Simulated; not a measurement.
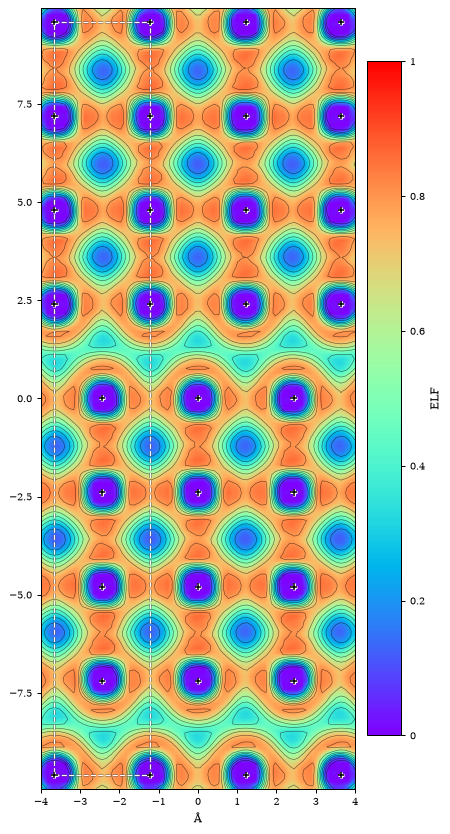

The ELF on a plane through atoms (crosses mark nuclei in the plane).

These are results of DFT PBEsol, scalar-relativistic, plane waves, PAW, not measurements.

Candidates:
A. P, a = 2.43 Å, b = 19.17 Å, c = 2.43 Å, α = 89.99°, β = 90.00°, γ = 90.00°. Space group Cmmm; a cell that goes back to a database of computed crystals (as listed there, or changed since), not necessarily the ambient phase; not relaxed (largest force 0.5 eV/Å).
B. YSe, a = 5.75 Å, b = 5.75 Å, c = 5.75 Å, α = 90.00°, β = 90.00°, γ = 90.00°. Space group Fm-3m; computed pressure about −3 GPa in this cell; computed without spin polarisation.
C. Ge (slab), a = 4.01 Å, b = 4.01 Å, c = 24.09 Å, α = 90.00°, β = 90.00°, γ = 90.00°. 

> Which candidate gave the map?

Candidate A: P on the (001) plane of the conventional cell, which holds P. P–P (2.40 Å): the ELF peaks at about 0.85 between the atoms.

Wall-clock times: PBEsol relaxation (6 atoms), 33 s on 2 threads; PBEsol single point (2 runs, 2 to 4 atoms), 5.6 to 63 s each on 1 to 2 threads. They ran on various Arm Neoverse and Intel Xeon processors. Each time covers all that its run computed. The hosts were shared, and the program was a development build.
